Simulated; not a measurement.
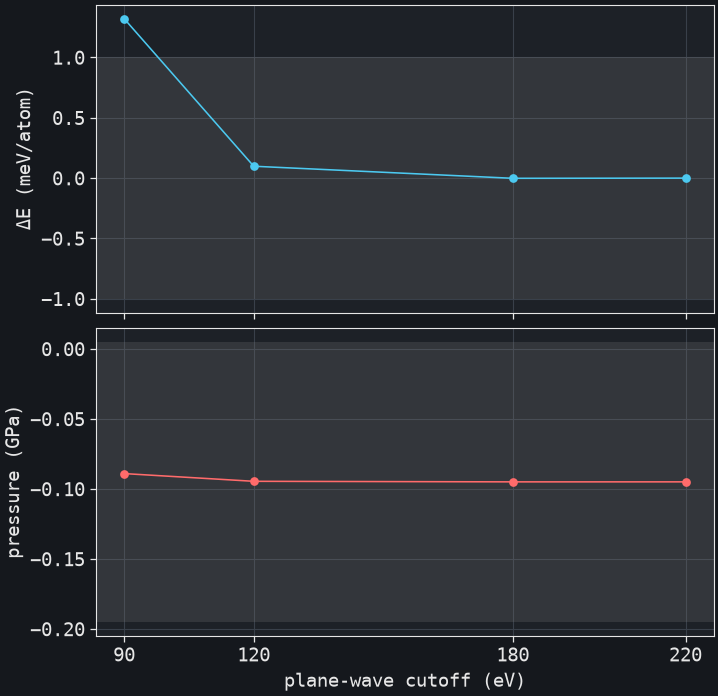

Convergence test: the plane-wave cutoff (density cutoff scaled with it) is varied and all else is held.
The run: La (Fm-3m, 1 atom in the cell), by the program, DFT, PBE, all-electron LAPW, scalar-relativistic; 11×11×11 k-mesh, Fermi–Dirac smearing of 0.05 eV.
ΔE is the free energy less its value at the largest setting, 220 eV.
Dashed lines or grey bands mark the tolerance: 1 meV/atom and 0.1 GPa.
The pressure holds the program's Pulay correction for the finite basis; without it, low cutoffs would be much further off.

What is enough for the free energy to 1 meV/atom?

Answer. The free energy is within 1 meV/atom of the largest setting's value from 120 eV on. It is off by +1.3 meV/atom at 90 eV. The smaller bases give higher energies, which fall towards the limit as the basis grows.

And the pressure, to 0.1 GPa?

Answer. The pressure is within 0.1 GPa of the largest setting's value at every setting shown, 90 eV included. The largest deviation is 0.006 GPa.

Time and hardware: 4 timed runs behind this took 6.8 to 11 s of wall time each, on one thread (processor not recorded). Launch command: `dft run input.yaml --threads 1 --pin off --max-ram 2048MiB --backend cpu --events-out ev --progress --plain --runs-dir out`. The program was a development build.
